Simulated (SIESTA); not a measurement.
# ZrB$_{2}$: 7 runs along one coordinate

System: ZrB$_{2}$ (3 atoms in the cell).
Method: Kohn-Sham DFT of a periodic cell, PBEsol, PseudoDojo 0.4 standard, converted to PSML, no spin polarisation (SIESTA 5.4.2).

The 7 runs differ only in the geometry, by an even scaling of the cell at fixed fractional positions. The structure derives from an entry of the Crystallography Open Database.

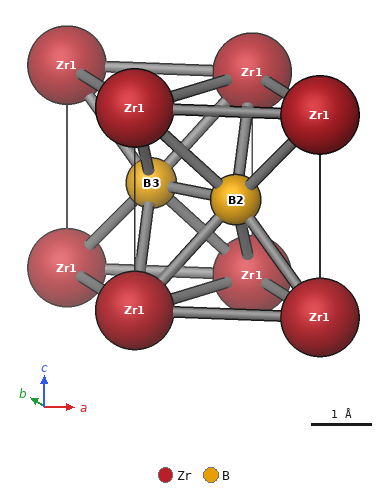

Figure 1. The structure of run 4 (ball-and-stick view of the cell of the calculation, seen slightly off an axis; atoms are numbered from 1 in the order of the input). An atom can appear more than once, as a periodic image.

### Input of run 4
```
SystemName                      ZrB2
SystemLabel                     ZrB2
NumberOfSpecies                 2
NumberOfAtoms                   3
%block ChemicalSpeciesLabel
  1  40 Zr
  2   5 B
%endblock ChemicalSpeciesLabel

LatticeConstant                 1.0 Ang
%block LatticeVectors
     3.1700000000     0.0000000000     0.0000000000
    -1.5850000000     2.7453005300     0.0000000000
     0.0000000000     0.0000000000     3.5330000000
%endblock LatticeVectors
AtomicCoordinatesFormat         Fractional
%block AtomicCoordinatesAndAtomicSpecies
     0.0000000000     0.0000000000     0.0000000000  1  Zr
     0.6666666667     0.3333333333     0.5000000000  2  B
     0.3333333333     0.6666666667     0.5000000000  2  B
%endblock AtomicCoordinatesAndAtomicSpecies

%block kgrid.MonkhorstPack
   10   0   0  0.0
    0  10   0  0.0
    0   0   8  0.0
%endblock kgrid.MonkhorstPack
XC.Functional                   GGA
XC.Authors                      PBEsol
PAO.BasisSize                   DZP
PAO.EnergyShift                 0.003 Ry
Mesh.Cutoff                     800 Ry
OccupationFunction              FD
ElectronicTemperature           0.05 eV
MaxSCFIterations                120
SCF.MustConverge                false
SCF.Mixer.Method                Pulay
SCF.Mixer.Weight                0.25
SCF.Mixer.History               8
SCF.DM.Tolerance                5.0e-05
SCF.H.Tolerance                 1.0e-03 eV
WriteForces                     true
Charge.Mulliken                 end
Charge.Hirshfeld                end
Charge.Voronoi                  end
SaveRho                         true
SaveElectrostaticPotential      true
%block PAO.Basis
  Zr 5
  n=4 0 2
    3.497 0.000
  n=5 0 2
    8.986 0.000
  n=4 1 2
    4.065 0.000
  n=5 1 1
    8.986
  n=4 2 2
    7.326 0.000
%endblock PAO.Basis
```

Command:
```bash
siesta ZrB2.fdf > ZrB2.out 2>&1
```

Run 6 has the same physical settings and fractional positions; its lattice vectors (Å) are:
```
   3.211715    0.000000    0.000000
  -1.605858    2.781427    0.000000
   0.000000    0.000000    3.579492
```

### Results, with one run withheld

```tsv
run	volume per atom (Å³)	free energy per atom, from the lowest run given (meV)	pressure (GPa)
1	9.634	19.64	13.68
2	9.839	6.11	7.59
3	10.044	0.00	2.09
4	10.249	0.51	−2.81
5	10.454	6.99	−7.25
6	10.659	?	?
7	10.864	35.86	−15.03
```

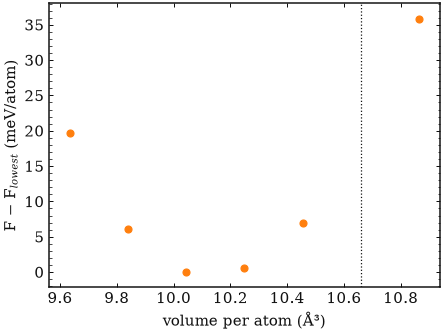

Figure 2. Free energy per atom of the runs given; the dotted line marks run 6.

Fit the runs given and predict run 6.

A cubic polynomial in V^(−2/3) (the Birch–Murnaghan form), fitted to the 6 runs given, misses them by at most 0.02 meV per atom. With x = V^(−2/3) − 0.21307 Å⁻², it reads F = −0.46285 − 410.51 x + 3.8359e+05 x² − 38410 x³ (meV per atom). At run 6 it gives 18.97 meV per atom, and the run itself gives 18.94. The slope of the fit gives a pressure −dF/dV of −11.34 GPa there, and the run prints −11.34 GPa. The fit has its minimum at 10.129 Å³ per atom, where V d²F/dV² gives 246 GPa. Cell shape and fractional positions are held, so this is the stiffness under even scaling; the relaxed bulk modulus wasn't computed.

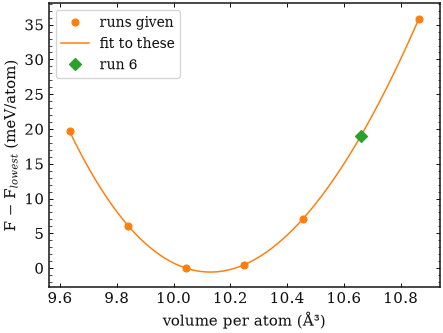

Figure 3. The fit and the withheld run.

### Some lines of the output (run 6)
```
[...]
outcell: Cell volume (Ang**3)        :     31.9761
stepf: Fermi-Dirac step function
siesta: Etot    =     -1537.260689
siesta: FreeEng =     -1537.263955
        iscf     Eharris(eV)        E_KS(eV)     FreeEng(eV)     dDmax    Ef(eV) dHmax(eV)
siesta: E_KS(eV) =            -1539.3152
siesta: E_KS - E_eggbox =     -1539.3152
siesta: Etot    =     -1539.315203
siesta: FreeEng =     -1539.318338
siesta:         Fermi =      -7.591466
siesta: Cell volume =         31.976147 Ang**3
    Orbital volume contribution        =           3.789755 eV
```

Notes: Points of doubt noted for this run: mulliken charges mean little with such far-reaching orbitals. With a small basis of atomic orbitals these values can differ much from converged plane-wave results.

Cost: 7 timed runs behind this (PBEsol single point; inputs of 3 atoms) took 1.8 to 2.7 min of wall time each (median 2.2 min), on one thread of Intel Xeon 6975P-C (Granite Rapids). The hosts were shared with other jobs, which can slow a run.
